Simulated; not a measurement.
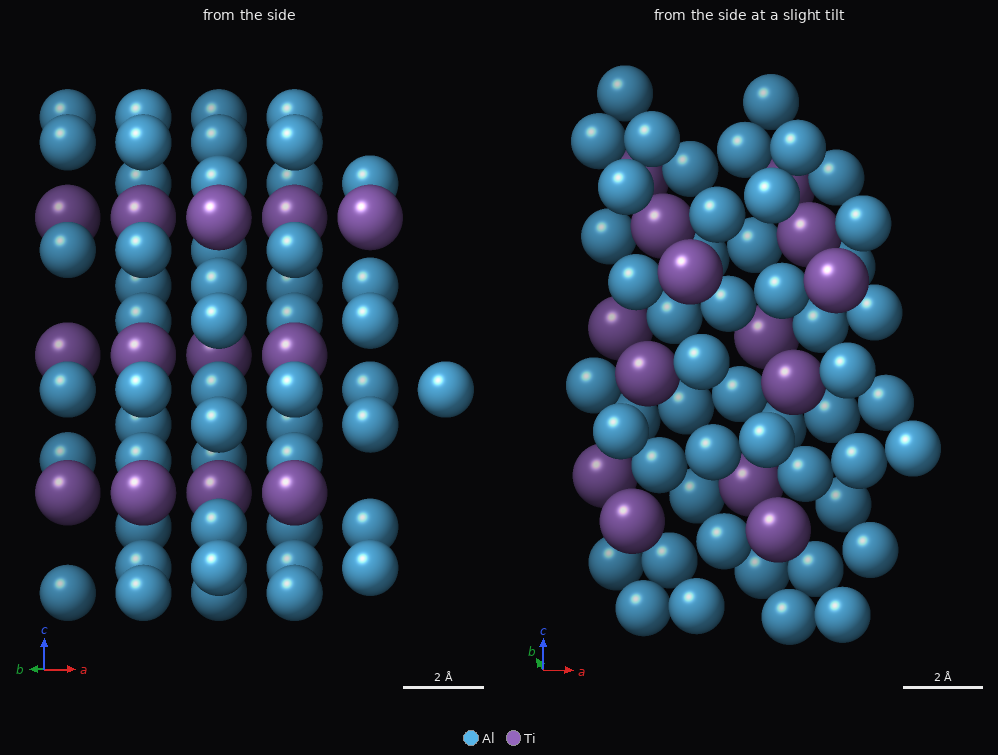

A spheres-only picture of a periodic slab, seen from the side and from the side at a slight tilt. The surface normal points up in side views; the vacuum is left out. 2×2 cells are drawn in the plane, with atoms at the edges repeated.

The cell holds 3 Ti, 12 Al. The slab was cut from bulk TiAl3 (I4/mmm).

Q: Name the terminations.

A: The top face ends in Al, the bottom face in Al. The two faces are alike.

Q: How far apart are the outermost atoms along the normal?

A: About 12 Å from the lowest to the highest atom.

Q: Which crystal face is exposed?

A: (1 0 1).

Its origin is a structure based on an entry of the Materials Project, from which, or from its relaxed cell, a slab was cut. The atoms were relaxed in a fixed cell with the program, DFT r2SCAN, scalar-relativistic, plane waves, PAW.

The r2SCAN relaxation behind this (15 atoms in its input) took 27 min on 2 threads of AMD EPYC (Zen 3), with a peak memory of 2.4 GiB. The host was shared, and the program was a development build.
